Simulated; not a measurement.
System: PbS, space group Fm-3m (No. 225).

Starting cell:
```
CELL_PARAMETERS angstrom
0.00000 2.96500 2.96500
2.96500 0.00000 2.96500
2.96500 2.96500 0.00000
ATOMIC_POSITIONS crystal
Pb 0.00000 0.00000 0.00000
S 0.50000 0.50000 0.50000
```

Computed with an electronic-structure code: all atoms of one element of a crystal moved along a line, all else fixed, by plane-wave density functional theory with PAW datasets, free energies less that of the undisturbed cell, pressure positive in compression; scalar-relativistic. Level: PBE, no spin polarisation.

- wave cutoff: 420 eV
- k mesh: 10×10×10
- occupations: Gaussian
- smearing width: 0.03 eV
- k shift: (0, 0, 0) (mesh steps)
- start: as given
- moved element: S
- direction: (0, 0, 1) (Cartesian unit vector)

The points at displacement −0.375, −0.125, 0.25 and 0.5 follow from computed ones by symmetry.

Describe the result: the energy change, force along the direction (sum over moved atoms), pressure and gap on the k mesh against displacement. The displacement takes the values −0.5000, −0.3750, −0.2500, −0.1250, 0.0000, 0.0625, 0.1250, 0.1875, 0.2500, 0.3125, 0.3750, 0.4375, 0.5000 Å.

The energy rises on both sides of the starting structure, which is therefore the lowest of these points. The energy change is 0.2650 eV/cell at displacement −0.5000 Å and 0.2650 eV/cell at 0.5000 Å; the lowest computed point is at displacement 0.0000 Å (0.0000 eV/cell), and no other minimum shows. The force along the direction (sum over moved atoms) falls from 1.81 eV/Å at displacement −0.5000 Å to −1.81 eV/Å at 0.5000 Å, and changes sign near 0.00 Å. The pressure goes from 7.035 GPa at displacement −0.5000 Å to 7.035 GPa at 0.5000 Å, not monotonically, with a low of 2.284 GPa at 0.0000 Å. The gap on the k mesh stays open and runs from 1.503 eV at displacement −0.5000 Å to 1.503 eV at 0.5000 Å, with its least value, 0.354 eV, at 0.0000 Å.

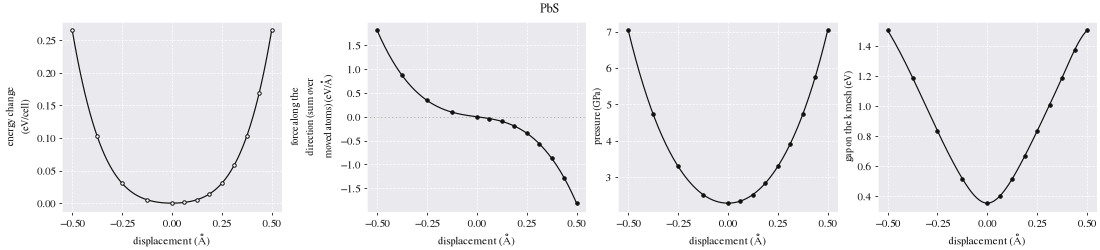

Limits of the calculation: reference crystal is not relaxed.

Timing: 8 of the runs behind this (PBE single point; inputs of 2 atoms) took 2.2 to 8.8 s of wall time each (median 6.6 s), on one thread of Arm Neoverse V2. Launch command: `dft run input.yaml --threads 1 --pin off --max-ram 2560MiB --backend cpu --events-out ev --progress --plain --runs-dir out`. The hosts were shared, and the program was a development build.
